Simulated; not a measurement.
A series of calculations on SrCd2Sb2

## 1. Relaxation

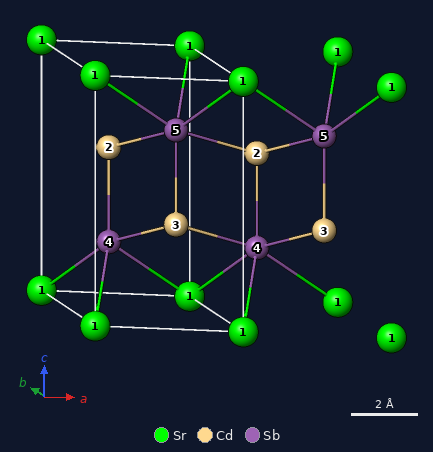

This is the input geometry for a relaxation of a crystal of SrCd$_{2}$Sb$_{2}$ (set up in P-3m1). A ball-and-stick model of the cell of the calculation, repeated 2 × 1 × 1 with one cell outlined, seen slightly off an axis.

Case: biaxial strain in the a-b plane of -3.0 %; c and atoms relaxed.

Theory: DFT PBEsol, scalar-relativistic, plane waves, PAW.

Input file:
```yaml
crystal:
  lattice:
    - [4.559937216, 0.0, 0.0]
    - [-2.279968608, 3.9490214687, 0.0]
    - [0.0, 0.0, 7.8738431162]
  atoms:
    - { symbol: Sr, position: [0.0, 0.0, 0.0] }
    - { symbol: Cd, position: [0.3333333333, 0.6666666667, 0.6267678568] }
    - { symbol: Cd, position: [0.6666666667, 0.3333333333, 0.3732321432] }
    - { symbol: Sb, position: [0.3333333333, 0.6666666667, 0.2493955321] }
    - { symbol: Sb, position: [0.6666666667, 0.3333333333, 0.7506044679] }
basis:
  ecutwfc: 420
kpoints:
  mp_grid: { grid: [12, 12, 6] }
hamiltonian:
  xc: pbesol
scf:
  occupations: { method: gaussian, width: 0.1 }
output:
  forces: true
  stress: true
  eigenvalues: true
relax:
  adjacent_minimum: "off"
  f_tol: 0.008
  max_steps: 40
  cell: { stress_tol: 0.015, fix: [a, b, gamma] }
```

Launched with:
```bash
dft run input.yaml --threads 1 --pin off --max-ram 2560MiB --backend cpu --events-out ev --progress --plain --runs-dir out
```

Q: Predict the outcome.

A: The largest moves relative to the cell, 0.020 Å, are those of Cd2 and Cd3. Cd2 goes along −c. Sb and Sr stay in place. The volume changes by +0.5 %, with a = b unchanged at 4.560 Å, c 7.874 → 7.914 Å (+0.5 %). Among the contacts that change: Cd2–Sb5 2.807 → 2.816 Å, Sr1–Sb4 3.284 → 3.290 Å, Cd2–Sb4 2.971 → 2.967 Å. The space group stays P-3m1 (No. 164). After 2 accepted moves (4 points after the start) the energy has fallen by 1.9 meV per cell of the calculation. The largest force component goes from 0.057 to 0.003 eV/Å. The pressure goes from 2.38 to 2.09 GPa. The line search rejected the trial step at point 2 of the run, counted from 0. The SCF was repeated once at an unchanged geometry on a basis and grid sized afresh for the cell, which shifted the energy by 0.1 meV per cell of the calculation at most.

## 2. Relaxation

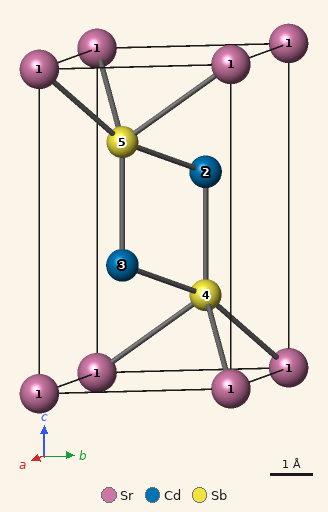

Solid SrCd2Sb2 (set up in P-3m1), before the relaxation. Style: ball-and-stick. Shown: the cell of the calculation, slightly off an axis.

All numbers below come from DFT PBEsol, scalar-relativistic, plane waves, PAW.

Input file:
```yaml
crystal:
  lattice:
    - [4.7089984297, 0.0, 0.0]
    - [-2.3544992149, 4.0781122665, 0.0]
    - [0.0, 0.0, 7.822]
  atoms:
    - { symbol: Sr, position: [0.0, 0.0, 0.0] }
    - { symbol: Cd, position: [0.3333333333, 0.6666666667, 0.6308] }
    - { symbol: Cd, position: [0.6666666667, 0.3333333333, 0.3692] }
    - { symbol: Sb, position: [0.3333333333, 0.6666666667, 0.2508] }
    - { symbol: Sb, position: [0.6666666667, 0.3333333333, 0.7492] }
basis:
  ecutwfc: 420
kpoints:
  mp_grid: { grid: [12, 12, 6] }
hamiltonian:
  xc: pbesol
scf:
  occupations: { method: gaussian, width: 0.1 }
output:
  forces: true
  stress: true
  eigenvalues: true
relax:
  adjacent_minimum: "off"
  f_tol: 0.005
  max_steps: 80
  cell: { stress_tol: 0.05 }
```

Launched with:
```bash
dft run input.yaml --threads 1 --pin off --max-ram 2560MiB --backend cpu --events-out ev --progress --plain --runs-dir out
```

What does the optimiser find from here?

The largest moves relative to the cell, 0.011 Å, are those of Sb4 and Sb5. Sb4 goes along −c. Largest moves by element: Sb 0.011 Å, Cd 0.008 Å. Sr stays in place. The drawn cell changes as follows: a = b 4.709 → 4.701 Å (−0.2 %), c 7.822 → 7.735 Å (−1.1 %); the volume changes by −1.5 %. Some distances before and after: Sr1–Sb4 3.353 → 3.330 Å, Cd2–Sb4 2.972 → 2.958 Å, Cd2–Sb5 2.872 → 2.865 Å. The space group stays P-3m1 (No. 164). After 3 accepted moves (4 points after the start) the energy has fallen by 1.0 meV per atom. The largest force component goes from 0.0035 to 0.0014 eV/Å. The pressure goes from −0.57 to 0.00 GPa. The SCF was repeated once at an unchanged geometry on a basis and grid sized afresh for the cell, which shifted the energy by 0.1 meV per atom at most. Cost: 49 s on 1 thread of AMD EPYC 9R45 96-Core Processor (Zen 5), with other jobs on the host, peak memory 0.86 GiB.

The end point in the same view:

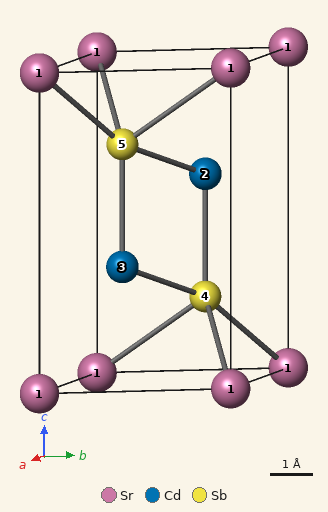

## 3. Series

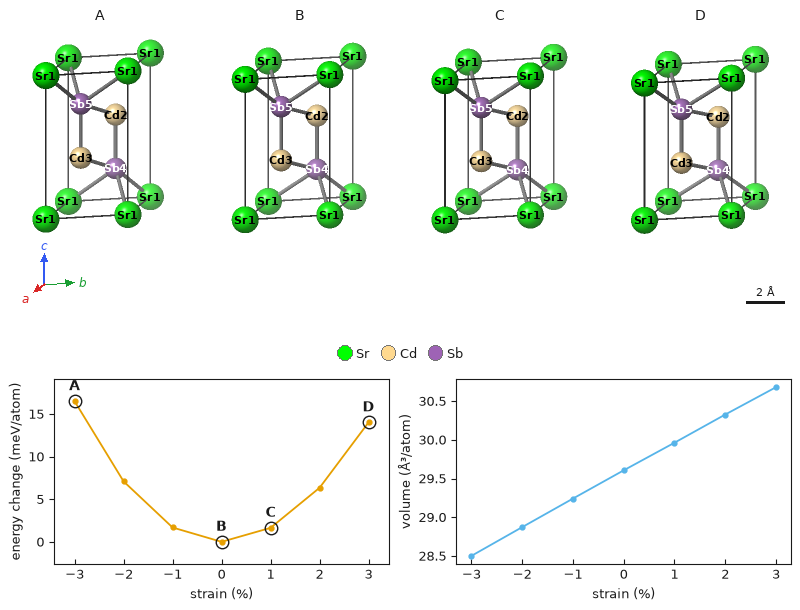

Members of a series of calculations on solid SrCd₂Sb₂ (set up in P-3m1), marked on the first curve. Style: ball-and-stick. Shown: the cell of the calculation, slightly off an axis.

Level of theory: DFT PBEsol, scalar-relativistic, plane waves, PAW. (plane-wave cutoff 420 eV; k-point mesh 12 × 12 × 6; occupations gaussian; smearing width 0.1 eV; no spin polarisation)

Describe the series.

Answer. Biaxial strain in the a–b plane, c and atoms relaxed. A (strain −3.0 %): energy change 16.5 meV/atom, volume 28.50 Å³ per atom. B (strain 0.0 %): energy change 0.0 meV/atom, volume 29.61 Å³ per atom. C (strain 1.0 %): energy change 1.6 meV/atom, volume 29.96 Å³ per atom. D (strain 3.0 %): energy change 14.0 meV/atom, volume 30.68 Å³ per atom. The rest compares A with D. Cell: a = b 4.560 → 4.842 Å (+6.2 %), c 7.914 → 7.555 Å (−4.5 %). Volume +7.6 %. Some distances before and after: Cd–Sb 2.816 → 2.921 Å, Sb–Sr 3.290 → 3.370 Å, Cd–Sb 2.967 → 2.944 Å.
